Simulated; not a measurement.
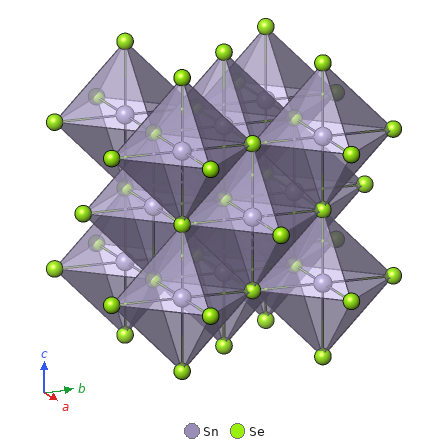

System: SnSe, space group Fm-3m (No. 225). The picture shows the cell.

The given structure:
```yaml
crystal:
  lattice:
    - [5.94551, 0.00000, 0.00000]
    - [0.00000, -5.94551, 0.00000]
    - [0.00000, 0.00000, -5.94551]
  atoms:
    - { symbol: Sn, position: [0.00000, 0.00000, 0.00000] }
    - { symbol: Sn, position: [0.50000, 0.50000, 0.00000] }
    - { symbol: Sn, position: [0.50000, 0.00000, 0.50000] }
    - { symbol: Sn, position: [0.00000, 0.50000, 0.50000] }
    - { symbol: Se, position: [0.50000, 0.00000, 0.00000] }
    - { symbol: Se, position: [0.00000, 0.50000, 0.00000] }
    - { symbol: Se, position: [0.00000, 0.00000, 0.50000] }
    - { symbol: Se, position: [0.50000, 0.50000, 0.50000] }
```

Computed with an electronic-structure code: one atom of a crystal moved along a line, all else fixed, by plane-wave density functional theory with PAW datasets, free energies less that of the undisturbed cell; scalar-relativistic. Level: PBEsol, no spin polarisation.

- wave cutoff: 420 eV
- k mesh: 6×6×6
- occupations: Gaussian
- smearing width: 0.05 eV
- k shift: (0, 0, 0) (mesh steps)
- start: relaxed
- moved atom: 5
- direction: (0.7071, 0.7071, 0) (Cartesian unit vector)

The points at displacement −0.3, 0.15 and 0.45 follow from computed ones by symmetry.

Describe the result: the energy change and force along the direction (sum over moved atoms) against displacement. The displacement takes the values −0.450, −0.300, −0.150, 0.000, 0.150, 0.300, 0.375, 0.450 Å.

The energy rises on both sides of the starting structure, which is therefore the lowest of these points. The energy change is 0.1944 eV/cell at displacement −0.450 Å and 0.1944 eV/cell at 0.450 Å; the lowest computed point is at displacement 0.000 Å (0.0000 eV/cell), in a single well. The force along the direction (sum over moved atoms) falls from 1.13 eV/Å at displacement −0.450 Å to −1.13 eV/Å at 0.450 Å, and changes sign near 0.00 Å. The harmonic force constant k (E = k x²/2 near the start) is 1.15 eV/Å².

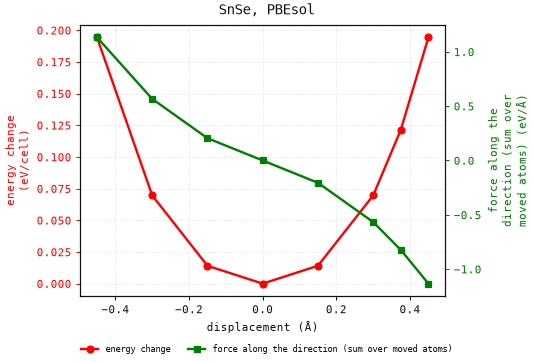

Cost: 5 of the runs behind this (PBEsol single point; inputs of 8 atoms) took 23 to 89 s of wall time each (median 82 s), on one thread (processor not recorded). The program was a development build.
